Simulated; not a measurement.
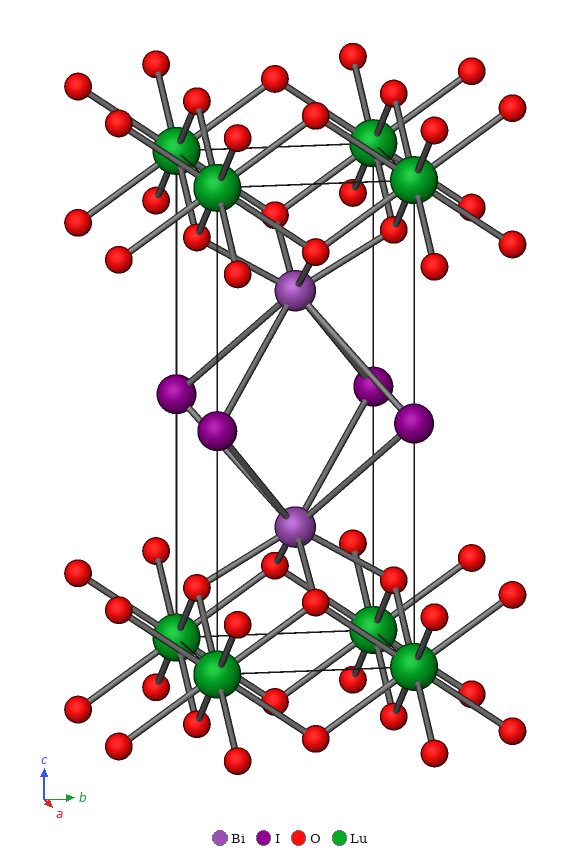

Shown here is a ball-and-stick view of the crystal, taken slightly off an axis. The edges of the simulation cell are marked. A few atoms beyond the faces are included.

```xyz
8
Lattice="3.8436 0.0000 0.0000 0.0000 3.8436 0.0000 0.0000 0.0000 9.4759" Properties=species:S:1:pos:R:3 pbc="T T T"
Bi    1.9218    1.9218    7.0387
Bi    1.9218    1.9218    2.4372
I     0.0000    0.0000    4.7379
O     1.9218    0.0000    8.1492
O     0.0000    1.9218    8.1492
O     1.9218    0.0000    1.3266
O     0.0000    1.9218    1.3266
Lu    0.0000    0.0000    0.0000
```

Computational set-up: DFT, PAW plane waves, r2SCAN, plane-wave cutoff 500 eV, k-grid 7×7×3, Methfessel-Paxton smearing of 0.18 eV, no spin polarisation.

Give the Bader charge of each element.

Lu +2.26 e; Bi +1.82 e; I -0.64 e; O -1.32 e.

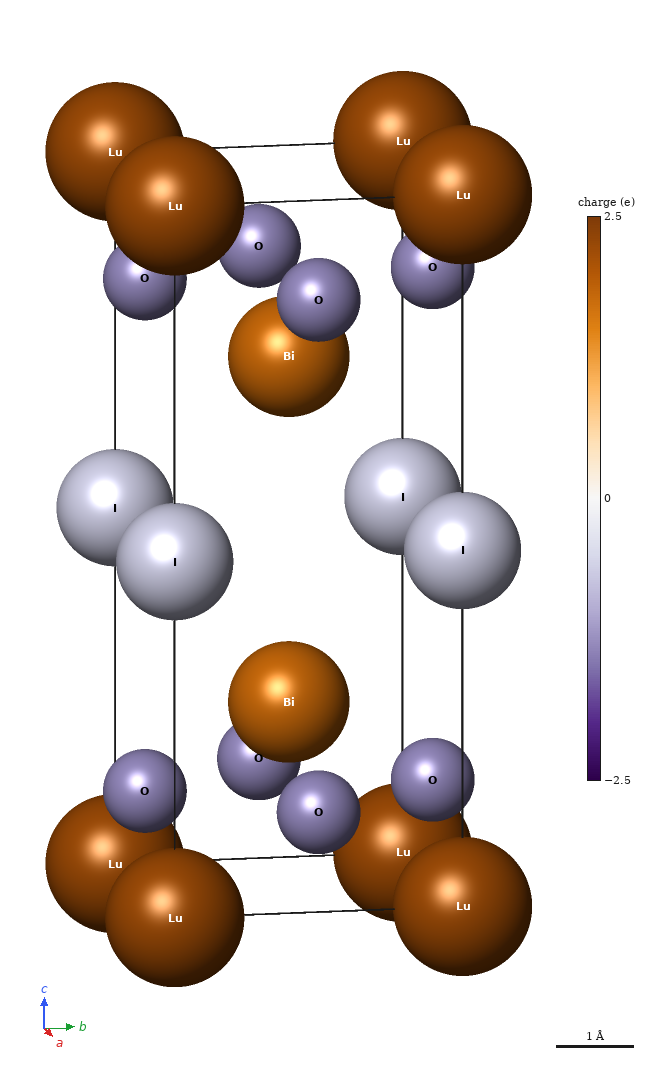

The atoms coloured by those charges.

The picture shows a structure as deposited in the Crystallography Open Database, scaled to 97.8 % of the listed volume; the geometry isn't optimised. A calculation with the program used it as input.

Run time: the run behind this (8 atoms in its input) took 60 s (wall time) on one thread (processor not recorded). The program was a development build.
